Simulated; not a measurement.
Start from this file.

```xyz
8
Lattice="4.2309 0.0000 0.0000 0.0000 4.2309 0.0000 0.0000 0.0000 4.2309" Properties=species:S:1:pos:R:3 pbc="T T T"
Mn    0.0000    0.0000    0.0000
N     1.0577    1.0577    3.1732
Mn    0.0000    2.1155    2.1155
N     1.0577    3.1732    1.0577
Mn    2.1155    0.0000    2.1155
N     3.1732    1.0577    1.0577
Mn    2.1155    2.1155    0.0000
N     3.1732    3.1732    3.1732
```

Q: Work out the structure from the coordinates.

A: The formula is MnN. The structure has F-43m (No. 216) symmetry and a face-centred cubic lattice. The structure is of the kind named zinc blende (sphalerite type). Content of the cell: 4 Mn, 4 N (Z = 4). Each Mn has four N in a tetrahedral arrangement at 1.83 Å. About every N there are four Mn in a tetrahedral arrangement at 1.83 Å. Some metal-metal contacts may not be counted. The bonds build a three-dimensional framework.

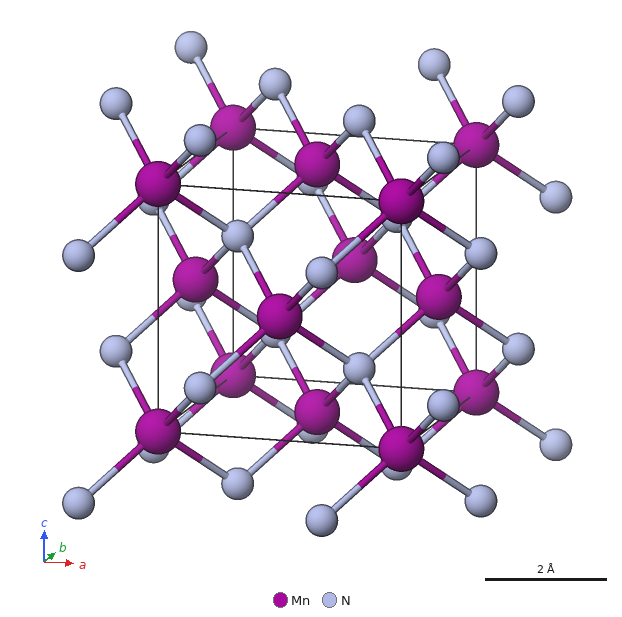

The image is a ball-and-stick drawing of a crystal, viewed slightly off an axis. Atoms at the boundary of the conventional unit cell (the box) are drawn once for each face, edge or corner they touch. The first bonded neighbours in the surrounding cells are also shown. Colours: manganese pink, nitrogen light blue.

It derives from a structure listed in the Materials Project. Earlier steps of the study may have refined or changed the cell and positions. The program was used for an electronic-structure calculation on it.

Timing: the PBE+D3(BJ) single point behind this (2 atoms in its input) took 0.86 s of wall time on one thread of Intel Xeon Platinum 8488C (Sapphire Rapids), with a peak memory of 0.33 GiB. Launch command: `dft run input.yaml --threads 1 --pin off --max-ram 2048MiB --backend cpu --events-out ev --progress --plain --runs-dir out`. The host was shared with other jobs. The program was a development build.
